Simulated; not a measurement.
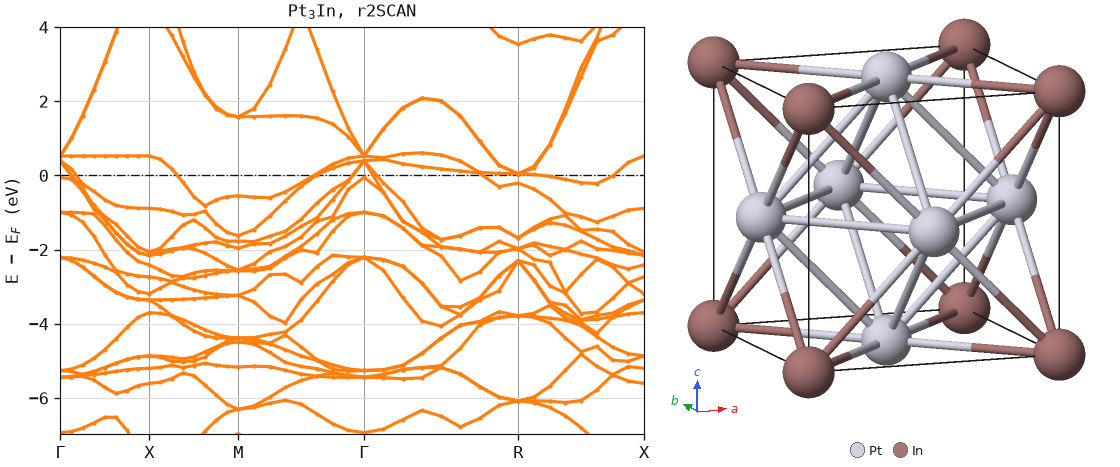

Band structure, beside the structure. Energies are counted from the Fermi level.

System: Pt₃In, space group Pm-3m (No. 221), 4 atoms in the cell.

```cif
data_structure
_symmetry_space_group_name_H-M 'P 1'
_symmetry_Int_Tables_number 1
_cell_length_a 3.9880
_cell_length_b 3.9880
_cell_length_c 3.9880
_cell_angle_alpha 90.000
_cell_angle_beta 90.000
_cell_angle_gamma 90.000
_cell_volume 63.43
loop_
_atom_site_label
_atom_site_type_symbol
_atom_site_fract_x
_atom_site_fract_y
_atom_site_fract_z
_atom_site_occupancy
Pt1 Pt 0.50000 0.00000 0.50000 1
Pt2 Pt 0.00000 0.50000 0.50000 1
Pt3 Pt 0.50000 0.50000 0.00000 1
In1 In 0.00000 0.00000 0.00000 1
```

Level of theory: r2SCAN, all-electron LAPW, no spin polarisation, no spin-orbit coupling, 7×7×7 k mesh, Fermi-Dirac smearing of 0.05 eV.

Question: Is there a gap at the Fermi level?

Answer: A metal: 4 bands cross the Fermi level along this path.

Spin-orbit coupling is left out, which matters for Pt and In. The cell is at 5 GPa in this functional. Bands are joined in order of energy, so crossings between the computed points show as kinks or gaps.

Time and hardware: the r2SCAN band structure behind this (4 atoms in its input) took 28 s of wall time on 2 threads of AMD EPYC 7R13 (Zen 3), with a peak memory of 0.73 GiB. The command was `dft run input.yaml --threads 2 --pin off --max-ram 8192MiB --backend cpu --events-out ev --progress --plain --runs-dir out`. The host was shared, so the time is rough. The program was a development build.
